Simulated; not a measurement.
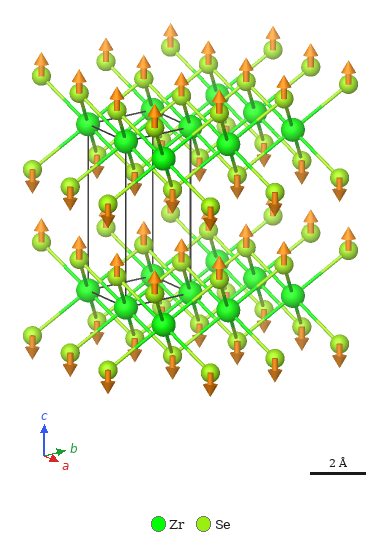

This is a relaxation of crystalline ZrSe₂ (set up in P-3m1). The starting structure is drawn; orange arrows show the displacements (the part carried along by the change of the cell is left out), 10 times their true length.

Style: ball-and-stick. Shown: the cell of the calculation, repeated 2 × 2 × 1 with one cell outlined, slightly off an axis.

Method: DFT PBE+D3(BJ), scalar-relativistic, plane waves, PAW; settings changed.

Input file:
```yaml
crystal:
  lattice:
    - [3.798, 0.0, 0.0]
    - [-1.899, 3.2891644836, 0.0]
    - [0.0, 0.0, 6.192]
  atoms:
    - { symbol: Zr, position: [0.0, 0.0, 0.0] }
    - { symbol: Se, position: [0.3333333333, 0.6666666667, 0.25] }
    - { symbol: Se, position: [0.6666666667, 0.3333333333, 0.75] }
basis:
  ecutwfc: "800 eV"
kpoints:
  mp_grid: { grid: [12, 12, 6] }
hamiltonian:
  xc: pbe
  dispersion: d3bj
scf:
  occupations: { method: gaussian, width: 0.02 }
  initial_density: { chi_scale: 0.1 }
  lower_state_search: "off"
output:
  forces: true
  eigenvalues: true
  stress: true
relax:
  adjacent_minimum: "off"
  f_tol: 0.02
  max_steps: 70
  cell: { stress_tol: 0.1 }
```

Launched with:
```bash
dft run input.yaml --threads 2 --pin off --max-ram 5120MiB --backend cpu --events-out ev --progress --plain --runs-dir out
```

Question: What happened in the run?

Answer: Over 2 accepted moves (4 points after the start) the energy falls by 11.4 meV per atom. The largest force component goes from 0.3 to 0.01 eV/Å. The pressure goes from −0.57 to −0.04 GPa. The line search rejected the trial step at point 1 of the run, counted from 0. The SCF was repeated once at an unchanged geometry on a basis and grid sized afresh for the cell, which shifted the energy by less than 0.05 meV per atom at most. The largest moves relative to the cell, 0.090 Å, are those of Se2 and Se3. Se3 goes along −c. Zr stays in place. Cell: a = b 3.798 → 3.736 Å (−1.6 %), c 6.192 → 6.036 Å (−2.5 %). Volume −5.7 %. The space group stays P-3m1 (No. 164). The run took 55 s on 2 threads of Arm Neoverse V2, on a shared host, peak memory 0.73 GiB.
